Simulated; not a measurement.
## A series of single points on Ta$_{2}$N

System: Ta$_{2}$N (C2/m, 3 atoms in the cell).
Method: DFT PBEsol, scalar-relativistic, plane waves, PAW, no spin polarisation.

The 7 runs differ only in the geometry, by a shift of atoms along one path in a fixed cell. The shift s is measured from run 4: Ta2 moves along the Cartesian direction (0.00, 1.00, 0.00), and Ta1 with it in fixed proportion. The structure derives from a Materials Project entry.

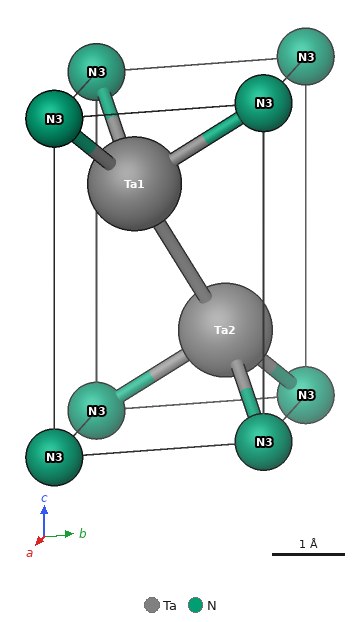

Figure 1. The structure of run 4 (ball-and-stick view of the cell of the calculation, seen slightly off an axis; atoms are numbered from 1 in the order of the input).

### Input of run 4
```yaml
crystal:
  lattice:
    - [3.0786153869, 0.0, 0.0]
    - [-1.5393076935, 2.6661591336, 0.0]
    - [0.0, 0.0, 4.823257178]
  atoms:
    - { symbol: Ta, position: [0.657289882, 0.3145797641, 0.7462554481] }
    - { symbol: Ta, position: [0.342710118, 0.6854202359, 0.2537445519] }
    - { symbol: "N", position: [0.0, 0.0, 0.0] }
basis:
  ecutwfc: 420
kpoints:
  mp_grid: { grid: [18, 18, 10] }
hamiltonian:
  xc: pbesol
scf:
  occupations: { method: gaussian, width: 0.15 }
output:
  forces: true
  stress: true
  eigenvalues: true
```

Command:
```bash
dft run input.yaml --threads 2 --pin off --max-ram 5120MiB --backend cpu --events-out ev --progress --plain --runs-dir out
```

Run 3 differs from it as follows:
```diff
-    - { symbol: Ta, position: [0.657289882, 0.3145797641, 0.7462554481] }
-    - { symbol: Ta, position: [0.342710118, 0.6854202359, 0.2537445519] }
+    - { symbol: Ta, position: [0.6760434513, 0.3520869026, 0.7462554481] }
+    - { symbol: Ta, position: [0.3239565487, 0.6479130974, 0.2537445519] }
```

### Results, with one run withheld

| run | shift s of Ta2 (Å) | free energy per atom, from the lowest run given (meV) | pressure (GPa) | force along the path (eV/Å) |
| --- | --- | --- | --- | --- |
| 1 | −0.2500 | 105.30 | 6.35 | 3.565 |
| 2 | −0.1500 | 20.23 | 1.60 | 1.622 |
| 3 | −0.1000 | ? | ? | ? |
| 4 | 0.0000 | 0.00 | 0.40 | −0.743 |
| 5 | 0.1000 | 52.29 | 3.51 | −2.448 |
| 6 | 0.1250 | 74.66 | 4.73 | −2.925 |
| 7 | 0.1500 | 101.09 | 6.11 | −3.421 |

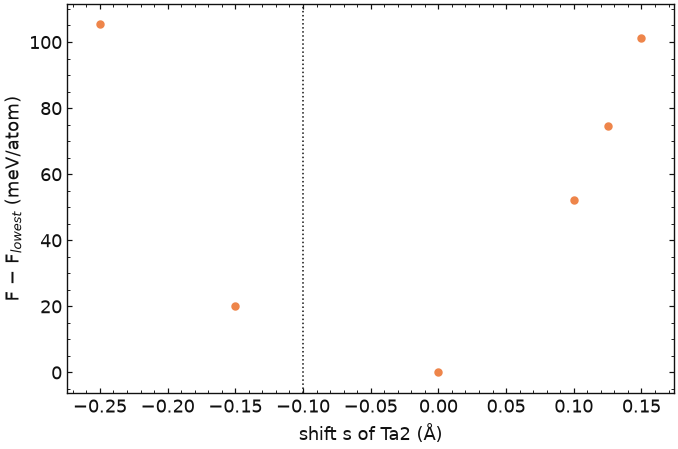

Figure 2. Free energy per atom of the runs given; the dotted line marks run 3.

What should run 3 give?

A cubic polynomial in the coordinate, fitted to the 6 runs given, misses them by at most 0.89 meV per atom. With x = s + 0.0042, it reads F = −1.978 + 246.71 x + 2731.7 x² − 183.73 x³ (meV per atom). At run 3 it gives −0.38 meV per atom, and the run itself gives 0.26. The slope of the fit gives a force −dF/ds of 0.845 eV/Å along the path (summed over the atoms that move), and the printed forces give 0.779 eV/Å. The fit has its minimum at s = −0.0492 Å.

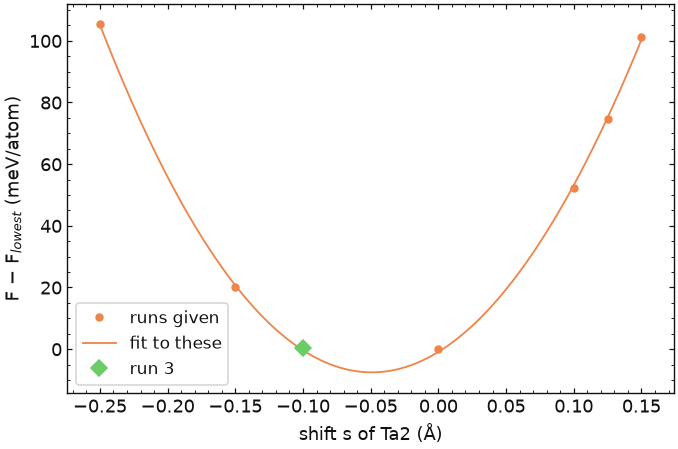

Figure 3. The fit and the withheld run.

### Output, shortened to warnings, some set-up lines, iterations and results (run 3)
```
Basis set: ecut = 420 eV, 761 PW (Γ), exchange–correlation on 48×48×72 points (8 copies of the dense FFT grid, shifted against one another)
Symmetry: 4 space group operations
k-points: 866 of 3240
Initial density: superposition of atomic densities (neutral atoms: chi_scale 0, normalization atom), corrected by the library's trained network
[...]
SCF iter   1: F=—  HF=-19994.285530 eV  |F-HF|=—  |Δ(HF+E_count)|=         —  Δρ=1.02e-2  dr2=3.32e-2  ethr=1.77e-3  ⟨swp⟩=5.0  Hψ=75971  notcnv=0
SCF iter   2: F=—  HF=-19994.278305 eV  |F-HF|=—  |Δ(HF+E_count)|=   7.23e-3  Δρ=3.71e-3  dr2=6.50e-3  ethr=1.07e-4  ⟨swp⟩=1.6  Hψ=24911  notcnv=0
SCF iter   3: F=—  HF=-19994.277409 eV  |F-HF|=—  |Δ(HF+E_count)|=   8.96e-4  Δρ=2.12e-3  dr2=2.56e-3  ethr=2.10e-5  ⟨swp⟩=1.0  Hψ=17111  notcnv=0
SCF iter   4: F=—  HF=-19994.276776 eV  |F-HF|=—  |Δ(HF+E_count)|=   6.33e-4  Δρ=2.54e-4  dr2=2.94e-5  ethr=8.25e-6  ⟨swp⟩=2.0  Hψ=20715  notcnv=0
SCF iter   5: F=—  HF=-19994.276774 eV  |F-HF|=—  |Δ(HF+E_count)|=   2.47e-6  Δρ=6.51e-5  dr2=1.56e-6  ethr=9.49e-8  ⟨swp⟩=2.0  Hψ=23675  notcnv=0
SCF iter   6: F=-19994.276773 eV  HF=-19994.276773 eV  |F-HF|=1.78e-8  |Δ(HF+E_count)|=   3.67e-7  Δρ=9.87e-6  dr2=4.04e-8  ethr=3.23e-10  ⟨swp⟩=4.8  Hψ=85438  notcnv=0
SCF 1 converged in 6 iterations: F = -19994.276773 eV  dr2 = 4.04e-8
SCF converged after 6 iterations
Free energy (F): -19994.276773 eV
Harris-Foulkes:  -19994.276773 eV  (|F-HF|=1.78e-8)
Internal energy: -19994.263841 eV  (E = F + TS)
E sigma→0 (E₀):  -19994.270307 eV
Entropy (-TS):   -0.012932 eV (-4.311 meV/atom)
Fermi energy:    20.083946 eV
--- Per-component energies (eV) ---
  E_band       = -164.321636
  E_kinetic    = 866.781323
  E_local      = -1220.210897  (includes V_loc(G=0)·N_el)
  E_nonlocal   = 79.664558
  E_hartree    = 422.964056
  E_xc         = -495.391921
  E_vxc        = -486.112373  (∫ρ·V_xc dr)
  E_paw        = -16668.067414  (= ΣΔE_a)
  E_vpaw       = -250.373037  (= ΣTr[D̂ρ^β])
  E_aug_tail   = 0.000423  (compensation charges beyond the density's cutoff)
  E_ewald      = -2980.459361
  E_core_change = 0.455392  (= ΣΔE_core)
  E_smearing   = -0.012932  (= −TS)
  E_closure    = 0.000000  (closes the sum)
  Σ components = -19994.276773   (vs F -19994.276773, Δ=0.00e0)
--- Forces (eV/Å), atoms counted from 1 ---
  atom   1  Ta     0.00000000    -0.38954796    -0.03404012
  atom   2  Ta    -0.00000000     0.38954796     0.03404012
  atom   3  N     -0.00000000     0.00000000     0.00000000
  max |Σ_I F_I| component: 4.93e-32 eV/Å
--- Stress (GPa, compression-positive) ---
       -0.428442      -0.000000      -0.000000
       -0.000000       1.084086       2.542427
       -0.000000       2.542427       0.549403
  P = ⅓ Tr σ = 0.4017 GPa (4.017 kbar)
```

Notes: Spin–orbit coupling is left out, which matters for Ta. The cell holds an odd number of electrons but the run has no spin polarisation.

Run times: 7 timed runs behind this (PBEsol single point; inputs of 3 atoms) took 7.3 to 9.8 s of wall time each (median 7.7 s), on 2 threads of Intel Xeon 6975P-C (Granite Rapids). The hosts were shared, so the times are rough. The program was a development build.
